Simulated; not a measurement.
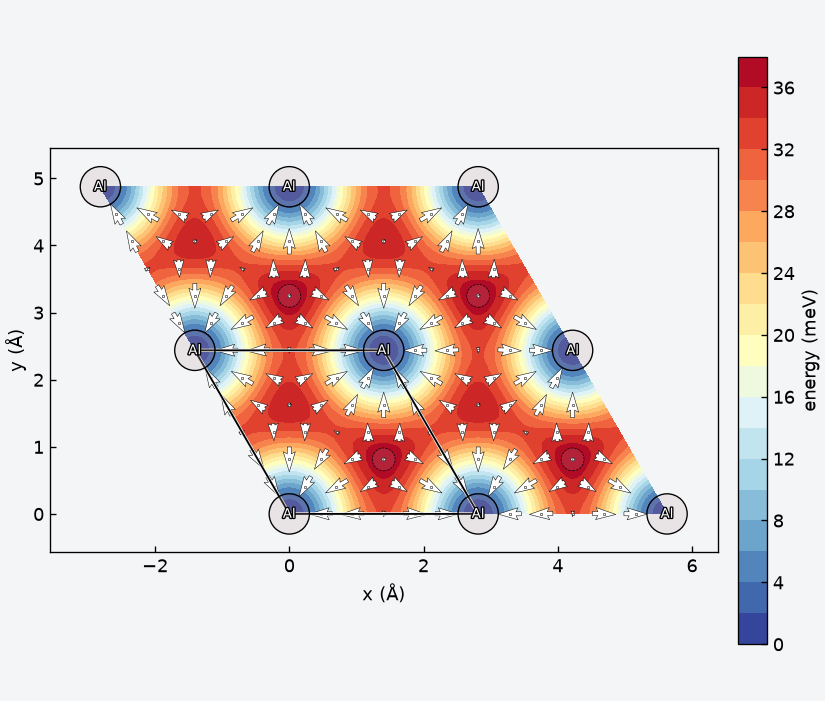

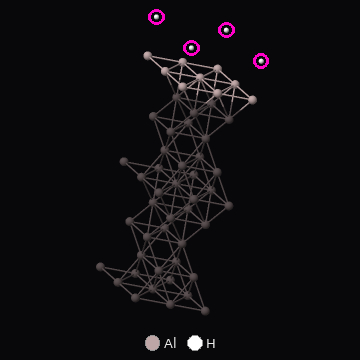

Energy landscape of H on an Al(001) slab cut from the P6_3/mmc phase, its upper half relaxed before the scan (36 atoms of substrate and one adsorbate in a 2 × 2 cell). H is moved over the surface cell at a fixed height above a rigid substrate; the origin of the map has the adsorbate above Al33; the height is held at 3.40 Å. Places are given modulo a cell vector. The map is drawn in real space over the plane of the surface. The grid has 6 × 6 points; 10 points were computed and 26 follow by symmetry. Places are given in fractions of the 1 × 1 surface cell. All energies are given in meV relative to the lowest grid point. The runs have no spin polarisation, so an open-shell adsorbate far from the surface lies too high. At a fixed height the lowest place need not be the adsorption site. The calculation used DFT PBE+D3(BJ), scalar-relativistic, plane waves, PAW. Settings: cutoff 420 eV, k-mesh 6×6×1, gaussian smearing 0.1 eV, no spin polarisation.

The picture shows filled contours, dots at the grid points, arrows along the force (downhill), their lengths compressed, labelled circles for the atoms of the top layer and small ones for the second layer, the outline of one cell of the 2 × 2 shown. Between grid points the surface is interpolated. The second picture is the structure at the lowest point; rings mark the moved atoms.

**Where are the wells?**

The lowest grid point is at the top site over a surface Al atom, (0/6, 0/6) of the cell vectors. It is the only kind of minimum in the scanned range. The highest grid point, a threefold hollow over a second-layer Al atom, (4/6, 2/6) of the cell vectors, lies 37.4 meV above the lowest. On the interpolated surface the easiest way out of the lowest well to its copy in the next cell or period passes a barrier of about 32 meV. At the lowest point the adsorbate has 1 Al at 3.40 Å as nearest neighbours, at the highest 3 Al at 3.77 Å.

The values on the grid:

```tsv
second ↓, first →	0/6	1/6	2/6	3/6	4/6	5/6
5/6	8.0	19.8	31.7	31.7	19.8	8.0
4/6	24.1	31.7	35.5	31.7	24.1	20.4
3/6	32.3	31.7	31.7	32.3	32.9	32.9
2/6	24.1	19.8	24.1	32.9	37.4	32.9
1/6	8.0	8.0	20.4	32.9	32.9	20.4
0/6	0.0	8.0	24.1	32.3	24.1	8.0
```

The whole map (10 points run) took 12 min on 2 threads of Intel(R) Xeon(R) Platinum 8259CL CPU @ 2.50GHz (Skylake/Cascade Lake) (shared host).

PAW datasets: the set soft_1.
